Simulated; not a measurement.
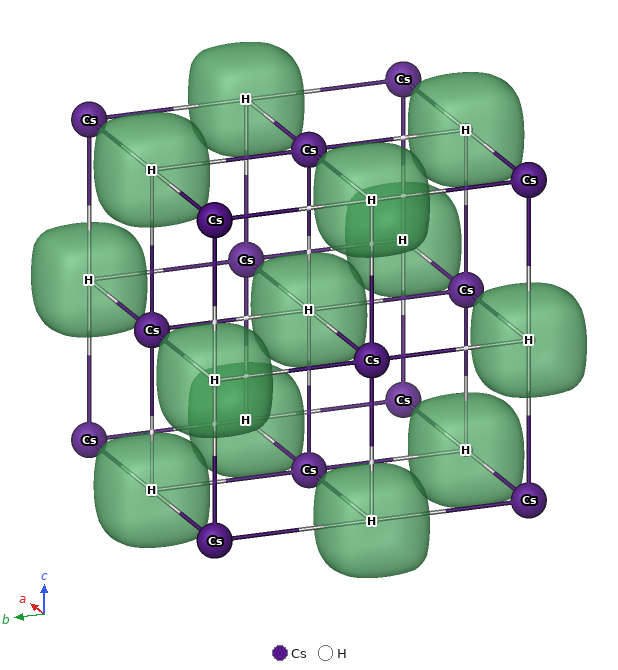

*CsH. Isosurface of the electron localisation function at 0.75 (green), seen at an oblique angle. Core shells and regions of very low density are left out. Sticks mark near contacts.*

Space group Fm-3m.

All numbers below come from an electronic-structure code, DFT LDA, scalar-relativistic, plane waves, PAW.

In a PAW calculation such maps are meaningful between the atoms, not at the nuclei.

```
CELL_PARAMETERS angstrom
6.37600 0.00000 0.00000
0.00000 6.37600 0.00000
0.00000 0.00000 6.37600
ATOMIC_POSITIONS crystal
Cs 0.00000 0.00000 0.00000
Cs 0.50000 0.50000 0.00000
Cs 0.50000 0.00000 0.50000
Cs 0.00000 0.50000 0.50000
H 0.50000 0.00000 0.00000
H 0.00000 0.50000 0.00000
H 0.00000 0.00000 0.50000
H 0.50000 0.50000 0.50000
```

What do the ELF domains correspond to?

At this value the surface marks out four regions around hydrogen nuclei, counted in one cell of 8 atoms. Any copies at cell faces, edges or corners count once.

Values along some short contacts:
Cs–H (3.19 Å): the ELF climbs to about 1 towards the hydrogen.

Cost: a run of the LDA single point behind this (2 atoms in its input) took 1.7 s of wall time on one thread of Arm Neoverse V1, with a peak memory of 0.29 GiB. The command was `dft run input.yaml --threads 1 --pin off --max-ram 2560MiB --backend cpu --events-out ev --progress --plain --runs-dir out`. The host was shared, and the program was a development build.
